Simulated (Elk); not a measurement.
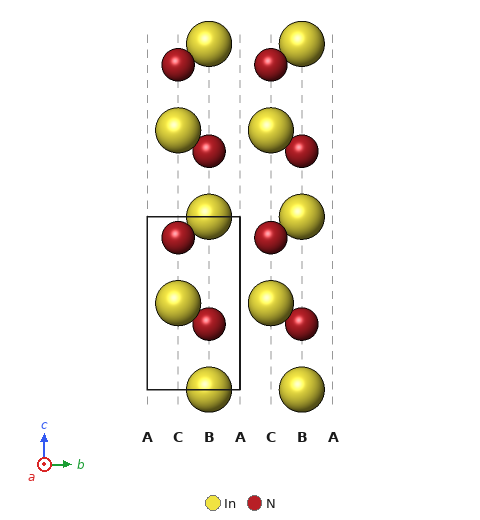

Projection along an edge of the hexagonal mesh, stacking direction c upwards. The dashed lines mark the three columns A (0, 0), B (1/3, 2/3) and C (2/3, 1/3). The sequence starts with the first layer at or above the cell's origin.

The compound is InN, taken as the input geometry of an electronic-structure calculation (not necessarily at equilibrium).

Question: Give the sequence of layers in one repeat, with element and column.

Answer: In(B) – N(B) – In(C) – N(C) (four layers in 5.73 Å).

Question: How are the N layers alone stacked?

Answer: N layers alone: BC, the hexagonal close-packed type.

Question: Which positions between or in the N layers do the other atoms fill?

Answer: In: two tetrahedral sites in each hexagonal cell.

Question: What short polytype symbol fits?

Answer: Polytype symbol 2H, the symbol of a tetrahedral polytype (number of double layers in the repeat and lattice).

Heights of the layers:

```csv
layer,atoms (column),height (Å),to next (Å)
1,In(B),0.00,2.17
2,N(B),2.18,0.69
3,In(C),2.87,2.17
4,N(C),5.04,0.69
```

Run time: the run behind this (4 atoms in its input) took 16 min (wall time) on one thread of Arm Neoverse N1. Launch command: `OMP_NUM_THREADS=1 elk`. The host was shared, so the time is rough.
